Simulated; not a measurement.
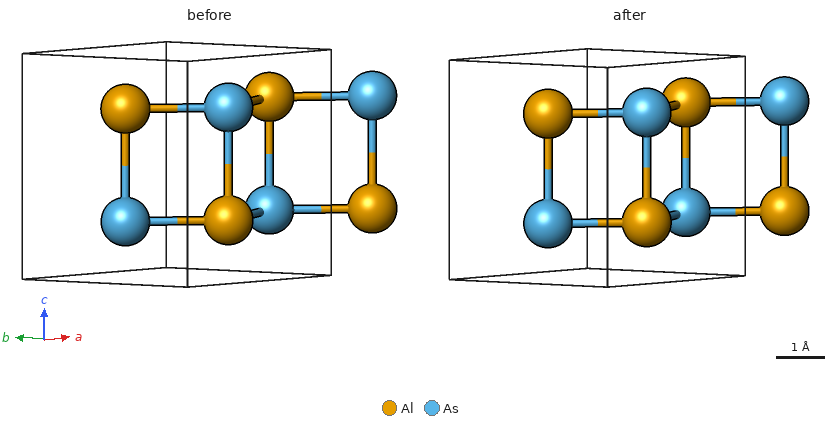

Left: a symmetric starting cell of AlAs (made from another compound by putting As in place of N). Right: the same structure after one change, at the same scale. A ball-and-stick model of the cell of the calculation, repeated 2 × 1 × 1 with one cell outlined, seen from a free direction.

Level of theory: DFT PBE, scalar-relativistic, plane waves, PAW. Settings: plane-wave cutoff 420 eV; k-point mesh 15 × 15 × 10; occupations gaussian; smearing width 0.1 eV; no spin polarisation.

### Which change leads from the left to the right?

The cell is strained by −2.7 % along c and −4.2 % across it (volume −10.8 %), the atoms keeping their fractional coordinates. No relaxation follows. The starting cell wasn't computed here and needn't be at equilibrium, so pressure and forces aren't due to the change alone.

### How do the computed properties respond?

Near-neighbour distances before and after: Al–As 2.199 → 2.106 Å, Al–As 2.408 → 2.342 Å. The space group stays P6_3/mmc (No. 194). The pressure is 95.4 GPa (not all of it need come from the change, since the unchanged cell can be under pressure at this level too). The principal stresses (compression positive) are 87.8 GPa along c and 99.3 GPa across it. All forces vanish by symmetry.

Timing: the PBE single point behind this (4 atoms in its input) needed 25 s (wall time) on one thread (processor not recorded). The program was a development build.
